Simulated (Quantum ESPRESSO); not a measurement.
# KI (Fm-3m) in Quantum ESPRESSO: further runs, part 2 of 2

Quantum ESPRESSO 7.5. The steps go on from the part before.

### 10 Band structure, r2SCAN

The input, pw.in:

```
&CONTROL
  calculation = 'scf'
  prefix = 'pwscf'
  outdir = './tmp'
  pseudo_dir = './pseudo'
  tprnfor = .true.
  tstress = .true.
  disk_io = 'low'
/
&SYSTEM
  ibrav = 0
  nat = 2
  ntyp = 2
  ecutwfc = 75
  nbnd = 20
  input_dft = 'r2scan'
  occupations = 'smearing'
  smearing = 'fd'
  degauss = 0.00367493
  nosym = .true.
/
&ELECTRONS
  conv_thr = 1d-08
  electron_maxstep = 120
  mixing_beta = 0.5
/
ATOMIC_SPECIES
I    126.9045 I_ONCV_PBE-1.2.upf
K     39.0983 K_ONCV_PBE-1.2.upf
CELL_PARAMETERS angstrom
   0.0000000000    3.5327750000    3.5327750000
   3.5327750000    0.0000000000    3.5327750000
   3.5327750000    3.5327750000    0.0000000000
ATOMIC_POSITIONS crystal
I      0.5000000000    0.5000000000    0.5000000000
K      0.0000000000    0.0000000000    0.0000000000
K_POINTS automatic
5 5 5 0 0 0
```

The input, bands.in:

```
&CONTROL
  calculation = 'bands'
  prefix = 'pwscf'
  outdir = './tmp'
  pseudo_dir = './pseudo'
  disk_io = 'low'
  verbosity = 'high'
/
&SYSTEM
  ibrav = 0
  nat = 2
  ntyp = 2
  ecutwfc = 75
  nbnd = 20
  input_dft = 'r2scan'
  occupations = 'smearing'
  smearing = 'fd'
  degauss = 0.00367493
  nosym = .true.
/
&ELECTRONS
  conv_thr = 1d-08
  electron_maxstep = 120
  mixing_beta = 0.5
  diago_full_acc = .true.
  startingwfc = 'random'
/
ATOMIC_SPECIES
I    126.9045 I_ONCV_PBE-1.2.upf
K     39.0983 K_ONCV_PBE-1.2.upf
CELL_PARAMETERS angstrom
   0.0000000000    3.5327750000    3.5327750000
   3.5327750000    0.0000000000    3.5327750000
   3.5327750000    3.5327750000    0.0000000000
ATOMIC_POSITIONS crystal
I      0.5000000000    0.5000000000    0.5000000000
K      0.0000000000    0.0000000000    0.0000000000
K_POINTS crystal
60
 0.0000000000  0.0000000000  0.0000000000 1
 0.0625000000  0.0000000000  0.0625000000 1
 0.1250000000  0.0000000000  0.1250000000 1
 0.1875000000  0.0000000000  0.1875000000 1
 0.2500000000  0.0000000000  0.2500000000 1
 0.3125000000  0.0000000000  0.3125000000 1
 0.3750000000  0.0000000000  0.3750000000 1
 0.4375000000  0.0000000000  0.4375000000 1
 0.5000000000  0.0000000000  0.5000000000 1
 0.5000000000  0.0625000000  0.5625000000 1
 0.5000000000  0.1250000000  0.6250000000 1
 0.5000000000  0.1875000000  0.6875000000 1
 0.5000000000  0.2500000000  0.7500000000 1
 0.4375000000  0.3125000000  0.7500000000 1
 0.3750000000  0.3750000000  0.7500000000 1
 0.3375000000  0.3375000000  0.6750000000 1
 0.3000000000  0.3000000000  0.6000000000 1
 0.2625000000  0.2625000000  0.5250000000 1
 0.2250000000  0.2250000000  0.4500000000 1
 0.1875000000  0.1875000000  0.3750000000 1
 0.1500000000  0.1500000000  0.3000000000 1
 0.1125000000  0.1125000000  0.2250000000 1
 0.0750000000  0.0750000000  0.1500000000 1
 0.0375000000  0.0375000000  0.0750000000 1
 0.0000000000  0.0000000000  0.0000000000 1
 0.0625000000  0.0625000000  0.0625000000 1
 0.1250000000  0.1250000000  0.1250000000 1
 0.1875000000  0.1875000000  0.1875000000 1
 0.2500000000  0.2500000000  0.2500000000 1
 0.3125000000  0.3125000000  0.3125000000 1
 0.3750000000  0.3750000000  0.3750000000 1
 0.4375000000  0.4375000000  0.4375000000 1
 0.5000000000  0.5000000000  0.5000000000 1
 0.5250000000  0.4500000000  0.5250000000 1
 0.5500000000  0.4000000000  0.5500000000 1
 0.5750000000  0.3500000000  0.5750000000 1
 0.6000000000  0.3000000000  0.6000000000 1
 0.6250000000  0.2500000000  0.6250000000 1
 0.5833333333  0.2500000000  0.6666666667 1
 0.5416666667  0.2500000000  0.7083333333 1
 0.5000000000  0.2500000000  0.7500000000 1
 0.5000000000  0.2857142857  0.7142857143 1
 0.5000000000  0.3214285714  0.6785714286 1
 0.5000000000  0.3571428571  0.6428571429 1
 0.5000000000  0.3928571429  0.6071428571 1
 0.5000000000  0.4285714286  0.5714285714 1
 0.5000000000  0.4642857143  0.5357142857 1
 0.5000000000  0.5000000000  0.5000000000 1
 0.4821428571  0.4821428571  0.5357142857 1
 0.4642857143  0.4642857143  0.5714285714 1
 0.4464285714  0.4464285714  0.6071428571 1
 0.4285714286  0.4285714286  0.6428571429 1
 0.4107142857  0.4107142857  0.6785714286 1
 0.3928571429  0.3928571429  0.7142857143 1
 0.3750000000  0.3750000000  0.7500000000 1
 0.6250000000  0.2500000000  0.6250000000 1
 0.5937500000  0.1875000000  0.5937500000 1
 0.5625000000  0.1250000000  0.5625000000 1
 0.5312500000  0.0625000000  0.5312500000 1
 0.5000000000  0.0000000000  0.5000000000 1
```

Launch:

```console
$ OMP_NUM_THREADS=1 mpirun -n 4 pw.x -nk 2 -in pw.in > pw.out
$ OMP_NUM_THREADS=1 mpirun -n 4 pw.x -nk 4 -in bands.in > bands.out
```

Run time: 2.2 min. Hardware: 4 MPI ranks of Intel Xeon 6975P-C (Granite Rapids), shared host; peak memory 0.44 GiB.

The run converged. Its results:

| Quantity | Value |
| --- | --- |
| Free energy | -3470.8678 eV |
| Pressure | -0.1 GPa |
| Band gap on the k mesh | 4.57 eV, direct |
| Band gap along the path | 4.57 eV, direct |

Levels at the corners of the path, in eV from the valence-band top:
| point | band 9 | band 10 | band 11 | band 12 | band 13 | band 14 | band 15 | band 16 | band 17 | band 18 |
| --- | --- | --- | --- | --- | --- | --- | --- | --- | --- | --- |
| Γ | -12.28 | -11.01 | 0.00 | 0.00 | 0.00 | 4.57 | 7.29 | 7.29 | 7.29 | 8.19 |
| X | -12.30 | -10.87 | -0.98 | -0.36 | -0.36 | 5.58 | 6.62 | 9.14 | 9.42 | 9.68 |
| W | -12.31 | -10.80 | -0.71 | -0.71 | -0.57 | 7.13 | 7.13 | 7.55 | 9.03 | 9.87 |
| K | -12.29 | -10.80 | -0.83 | -0.72 | -0.37 | 6.28 | 7.51 | 8.28 | 9.17 | 9.55 |
| Γ | -12.28 | -11.01 | 0.00 | 0.00 | 0.00 | 4.57 | 7.29 | 7.29 | 7.29 | 8.19 |
| L | -12.28 | -10.71 | -1.27 | -0.32 | -0.32 | 6.13 | 8.38 | 9.04 | 9.04 | 9.60 |
| U | -12.29 | -10.80 | -0.83 | -0.72 | -0.37 | 6.28 | 7.51 | 8.28 | 9.17 | 9.55 |
| W | -12.31 | -10.80 | -0.71 | -0.71 | -0.57 | 7.13 | 7.13 | 7.55 | 9.03 | 9.87 |
| L | -12.28 | -10.71 | -1.27 | -0.32 | -0.32 | 6.13 | 8.38 | 9.04 | 9.04 | 9.60 |
| K | -12.29 | -10.80 | -0.83 | -0.72 | -0.37 | 6.28 | 7.51 | 8.28 | 9.17 | 9.55 |
| U | -12.29 | -10.80 | -0.83 | -0.72 | -0.37 | 6.28 | 7.51 | 8.28 | 9.17 | 9.55 |
| X | -12.30 | -10.87 | -0.98 | -0.36 | -0.36 | 5.58 | 6.62 | 9.14 | 9.42 | 9.68 |

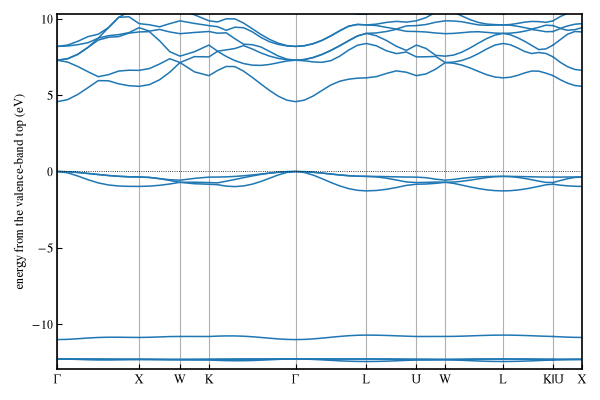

Bands along the path. Deeper bands lie below the picture.

Caveat: the potentials were made for another functional, which shifts forces and pressure; spin-orbit coupling is left out, which moves the levels of the heavy elements.

### 11 How close it comes

Step 10. Measured gap of KI: 6.32 eV (a printed reference work, monograph). This calculation gives 4.57 eV (-1.75 eV). Spin-orbit coupling on I is left out. The value is that of r2SCAN, without temperature or zero-point motion.
